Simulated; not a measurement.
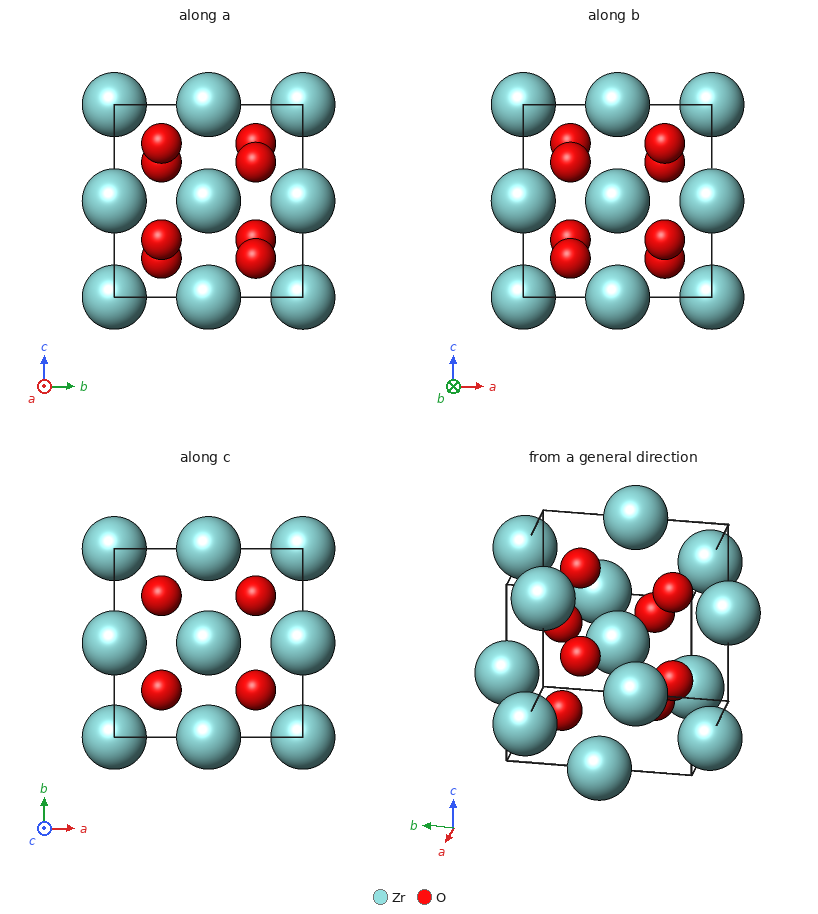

A spheres-only rendering, viewed along the a axis, along the b axis, along the c axis and from a general direction. The lines enclose the drawn cell (a repeat of the simulation cell); boundary atoms appear with their images.

The cell measures a = 5.07 Å, b = 5.07 Å, c = 5.18 Å, α = 90.02°, β = 90.02°, γ = 90.00°.

> Determine the stoichiometry.

ZrO2. The cell holds 4 Zr, 8 O, counting shared atoms by their share.

> If the small displacements are ignored, what structure is it?

Strictly the space group is P4_2/nmc (No. 137, within 0.01 Å). It is a distorted form of a face-centred cubic structure, space group Fm-3m (No. 225) within 0.60 Å: fluorite (CaF₂ type).

The starting point was a structure listed in the Materials Project. The geometry was optimised with DFT, PBEsol, plane waves, PAW.

Timing: the PBEsol relaxation behind this (6 atoms in its input) took 35 s of wall time on 2 threads of Intel Xeon Platinum 8488C (Sapphire Rapids), with a peak memory of 0.48 GiB. The host was shared, so the time is rough. The program was a development build.
